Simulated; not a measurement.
# AlNi: 5 runs along one coordinate

System: AlNi (Cmmm, 2 atoms in the cell).
Method: DFT r2SCAN, scalar-relativistic, plane waves, PAW, no spin polarisation.

The 5 runs differ only in the geometry, by a strain of the cell at fixed fractional positions. Against run 3, the strain is εxx = η. The structure derives from a Materials Project entry.

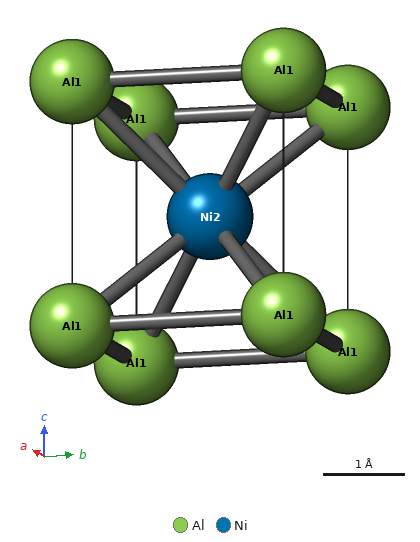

Figure 1. The structure of run 3 (ball-and-stick view of the cell of the calculation, seen at an oblique angle; atoms are numbered from 1 in the order of the input).

**Input of run 3**
```yaml
crystal:
  lattice:
    - [1.94838747, -1.95319015, 0.0]
    - [1.94838747, 1.95319015, 0.0]
    - [0.0, 0.0, 3.0994300413]
  atoms:
    - { symbol: Al, position: [0.0, 0.0, 0.0] }
    - { symbol: Ni, position: [0.5, 0.5, 0.5] }
basis:
  ecutwfc: 500
kpoints:
  mp_grid: { grid: [18, 18, 16] }
hamiltonian:
  xc: r2scan
scf:
  occupations: { method: gaussian, width: 0.15 }
output:
  forces: true
  stress: true
  eigenvalues: true
```

Command:
```bash
dft run input.yaml --threads 1 --pin off --max-ram 2560MiB --backend cpu --events-out ev --progress --plain --runs-dir out
```

Run 4 differs from it as follows:
```diff
-    - [1.94838747, -1.95319015, 0.0]
-    - [1.94838747, 1.95319015, 0.0]
+    - [1.96777441, -1.95319015, 0.0]
+    - [1.96777441, 1.95319015, 0.0]
```

**Results, with one run withheld**

```tsv
run	strain parameter η (%)	free energy per atom, from the lowest run given (meV)	pressure (GPa)
1	−2.4876	11.29	4.56
2	−1.9900	7.84	3.54
3	0.0000	0.01	−0.24
4	0.9950	?	?
5	1.4925	0.00	−2.79
```

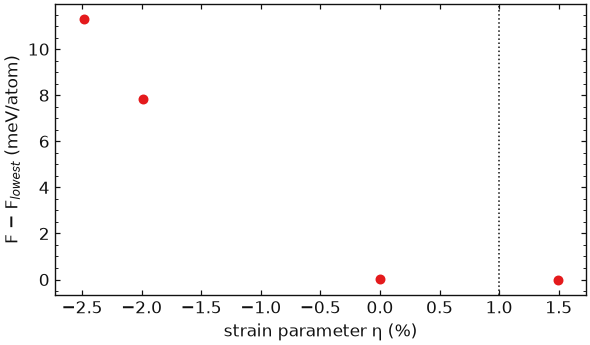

Figure 2. Free energy per atom of the runs given; the dotted line marks run 4.

Fit the runs given and predict run 4.

A quadratic polynomial in the coordinate, fitted to the 4 runs given, misses them by at most 0.04 meV per atom. With x = η + 0.7463, it reads F = 1.8908 − 3.3957 x + 1.1408 x² (meV per atom). At run 4 it gives −0.56 meV per atom, and the run itself gives −0.53. The fit has its minimum at η = 0.7420 %.

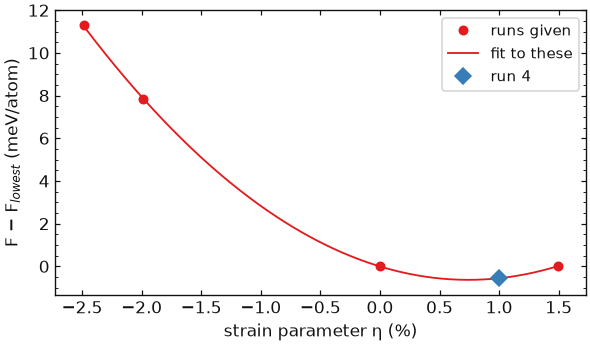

Figure 3. The fit and the withheld run.

**Output, shortened to warnings, some set-up lines, iterations and results (run 4)**
```
Basis set: ecut = 500 eV, 595 PW (Γ), exchange–correlation on 96×96×96 points (64 copies of the dense FFT grid, shifted against one another)
Symmetry: 8 space group operations
k-points: 819 of 5184
Initial density: superposition of atomic densities (neutral atoms: chi_scale 0, normalization atom), corrected by the library's trained network
[...]
SCF iter   1: F=—  HF=-6386.965535 eV  |F-HF|=—  |Δ(HF+E_count)|=         —  Δρ=2.72e-2  dr2=1.36e-1  dr2_τ=5.72e-2  ethr=1.77e-3  ⟨swp⟩=4.6  Hψ=55828  notcnv=0
SCF iter   2: F=—  HF=-6387.028267 eV  |F-HF|=—  |Δ(HF+E_count)|=   6.27e-2  Δρ=2.08e-2  dr2=5.20e-2  dr2_τ=8.24e-4  ethr=6.49e-4  ⟨swp⟩=3.0  Hψ=30332  notcnv=0  defer=233
SCF iter   3: F=—  HF=-6387.016768 eV  |F-HF|=—  |Δ(HF+E_count)|=   1.15e-2  Δρ=5.49e-3  dr2=5.85e-3  dr2_τ=1.95e-5  ethr=2.47e-4  ⟨swp⟩=2.1  Hψ=19934  notcnv=0  defer=233
SCF iter   4: F=—  HF=-6387.015805 eV  |F-HF|=—  |Δ(HF+E_count)|=   9.63e-4  Δρ=1.18e-3  dr2=1.48e-4  dr2_τ=4.03e-6  ethr=2.79e-5  ⟨swp⟩=1.2  Hψ=13363  notcnv=0  defer=233
SCF iter   5: F=—  HF=-6387.015855 eV  |F-HF|=—  |Δ(HF+E_count)|=   4.98e-5  Δρ=1.17e-3  dr2=2.11e-4  dr2_τ=9.50e-7  ethr=7.03e-7  ⟨swp⟩=2.1  Hψ=18831  notcnv=0  defer=231
SCF iter   6: F=—  HF=-6387.015845 eV  |F-HF|=—  |Δ(HF+E_count)|=   1.00e-5  Δρ=1.65e-4  dr2=3.08e-6  dr2_τ=5.26e-8  ethr=7.03e-7  ⟨swp⟩=2.1  Hψ=15579  notcnv=0  defer=231
SCF iter   7: F=—  HF=-6387.015839 eV  |F-HF|=—  |Δ(HF+E_count)|=   5.94e-6  Δρ=7.74e-5  dr2=7.14e-7  dr2_τ=1.28e-8  ethr=1.46e-8  ⟨swp⟩=1.7  Hψ=13890  notcnv=0  defer=231
SCF iter   8: F=-6387.015839 eV  HF=-6387.015839 eV  |F-HF|=1.71e-8  |Δ(HF+E_count)|=   2.28e-8  Δρ=1.69e-5  dr2=3.39e-8  dr2_τ=7.34e-10  ethr=4.76e-10  ⟨swp⟩=5.0  Hψ=50767  …
SCF 1 converged in 8 iterations: F = -6387.015839 eV  dr2 = 3.39e-8
SCF converged after 8 iterations
Free energy (F): -6387.015839 eV
Harris-Foulkes:  -6387.015839 eV  (|F-HF|=1.71e-8)
Internal energy: -6387.005751 eV  (E = F + TS)
E sigma→0 (E₀):  -6387.010795 eV
Entropy (-TS):   -0.010088 eV (-5.044 meV/atom)
Fermi energy:    13.915627 eV
--- Per-component energies (eV) ---
  E_band       = -360.287377
  E_kinetic    = 311.016308
  E_local      = -4463.582584  (includes V_loc(G=0)·N_el)
  E_nonlocal   = 652.018600
  E_hartree    = 1925.666675
  E_xc         = -117.119472
  E_vxc        = -150.984500  (∫ρ·V_xc dr)
  E_paw        = -2120.771705  (= ΣΔE_a)
  E_vpaw       = -570.476677  (= ΣTr[D̂ρ^β])
  E_aug_tail   = 0.000228  (compensation charges beyond the density's cutoff)
  E_vtau       = 10.402517  (kinetic-family band-sum trace: ∫τ·v_τ [+ j·A + Jᵃ·Aᵃ] dr)
  E_ewald      = -2573.873624
  E_core_change = -0.360177  (= ΣΔE_core)
  E_smearing   = -0.010088  (= −TS)
  E_closure    = 0.000000  (closes the sum)
  Σ components = -6387.015839   (vs F -6387.015839, Δ=0.00e0)
--- Forces (eV/Å), atoms counted from 1 ---
  atom   1  Al     0.00000000     0.00000000     0.00000000
  atom   2  Ni    -0.00000000     0.00000000     0.00000000
  max |Σ_I F_I| component: 1.26e-29 eV/Å
--- Stress (GPa, compression-positive) ---
       -0.723476       0.000000       0.000000
        0.000000       0.917617       0.000000
        0.000000       0.000000      -6.087528
  P = ⅓ Tr σ = -1.9645 GPa (-19.645 kbar)
```

Notes: The run has no spin polarisation, so a magnetic state may lie lower.

Run times: 5 timed runs behind this (r2SCAN single point; inputs of 2 atoms) needed 59 to 92 s of wall time each (median 83 s), on one thread of Intel Xeon at 2.5 GHz (Skylake/Cascade Lake). The hosts were shared, and the program was a development build.
